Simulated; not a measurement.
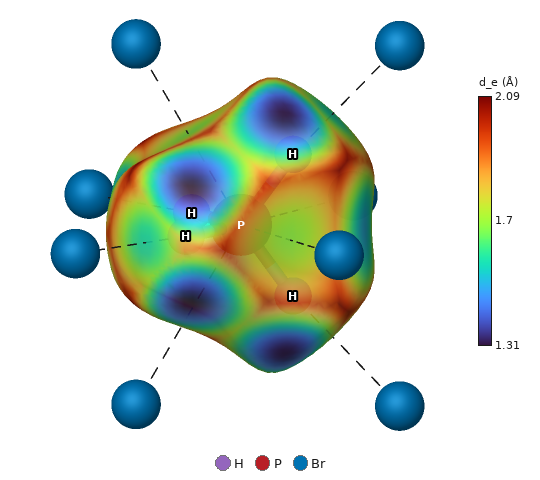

Hirshfeld surface computed for the PH$_{4}$ molecule in PH₄Br in space group P4/nmm, coloured by d_e. Dashed lines lead to the closest neighbours outside.

The surface is where the fragment's share of the procrystal density (the sum of the densities of spherically averaged neutral Hartree-Fock atoms) equals one half. d_i and d_e are the distances from the surface to the nearest nucleus inside and outside. Van der Waals radii (Alvarez): H 1.20 Å, P 1.90 Å, Br 1.86 Å. X–H bonds are as in the structure, not normalised.

Origin of the cell: the end point of a relaxation with DFT, PBEsol, plane waves, PAW.

```cif
data_structure
_symmetry_space_group_name_H-M 'P4/nmm:1'
_symmetry_Int_Tables_number 129
_cell_length_a 5.8846
_cell_length_b 5.8846
_cell_length_c 4.2505
_cell_angle_alpha 90.000
_cell_angle_beta 90.000
_cell_angle_gamma 90.000
_cell_volume 147.19
loop_
_atom_site_label
_atom_site_type_symbol
_atom_site_symmetry_multiplicity
_atom_site_Wyckoff_symbol
_atom_site_fract_x
_atom_site_fract_y
_atom_site_fract_z
_atom_site_occupancy
H1 H 8 i 0.19634 0.00000 0.80250 1
P1 P 2 a 0.50000 0.50000 0.00000 1
Br1 Br 2 c 0.50000 0.00000 0.39818 1
```

### Which contact with the surroundings is the closest relative to the atoms' sizes?

H···Br at 2.48 Å, 81 % of the sum of the van der Waals radii.

### How is the surface shared among contacts (both directions of a pair summed)?

H···H 64 %, Br···H 35 %, Br···P 0.8 %.

### Give the size and shape of the surface.

It encloses about 42.1 Å³, has an area of about 62 Å² and a globularity of 0.95 (1 for a sphere).

Cost: the PBEsol relaxation behind this (12 atoms in its input) took 66 s (wall time) on one NVIDIA H100 GPU, with 2 threads of AMD EPYC 7R13 (Zen 3). The host was shared, so the time is rough. The program was a development build.
